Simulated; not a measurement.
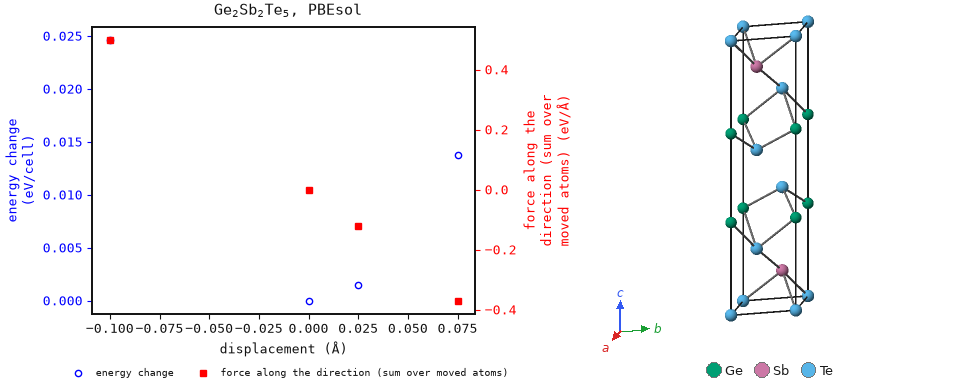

The plot gives the computed energy change and force along the direction (sum over moved atoms) against displacement for Ge₂Sb₂Te₅, space group P-3m1 (No. 164). The cell is drawn beside the plot.

Structure:
```xyz
9
Lattice="4.2017 0.0000 0.0000 -2.1009 3.6388 0.0000 0.0000 0.0000 17.1061" Properties=species:S:1:pos:R:3 pbc="T T T"
Ge    0.0000    0.0000    5.7837
Ge    0.0000    0.0000   11.3224
Sb    0.0000    2.4259    1.9962
Sb    2.1009    1.2129   15.1099
Te    0.0000    0.0000    0.0000
Te    0.0000    2.4259   13.3608
Te    2.1009    1.2129    3.7452
Te    0.0000    2.4259    7.1962
Te    2.1009    1.2129    9.9099
```

How it was computed, with an electronic-structure code: all atoms of one element of a crystal moved along a line, all else fixed, by plane-wave density functional theory with PAW datasets, free energies less that of the undisturbed cell; scalar-relativistic. Level: PBEsol, no spin polarisation.

wave cutoff 420 eV; k mesh 12×12×4; occupations Gaussian; smearing width 0.15 eV; k shift (0, 0, 0) (mesh steps); start relaxed; moved element Sb; direction (1, 0, 0) (Cartesian unit vector).

The point at displacement −0.050 Å is left out of the plot. What does the calculation give there?

```csv
displacement (Å),energy change (eV/cell),force along the direction (sum over moved atoms) (eV/Å)
-0.050,0.0061,0.2448
```

Cost: 5 of the runs behind this (PBEsol single point; inputs of 9 atoms) needed 35 to 83 s of wall time each (median 82 s), on 2 threads of AMD EPYC 7R43 (Zen 3) or Intel Xeon 6975P-C (Granite Rapids). Launch command: `dft run input.yaml --threads 2 --pin off --max-ram 5120MiB --backend cpu --events-out ev --progress --plain --runs-dir out`. The hosts were shared, and the program was a development build.
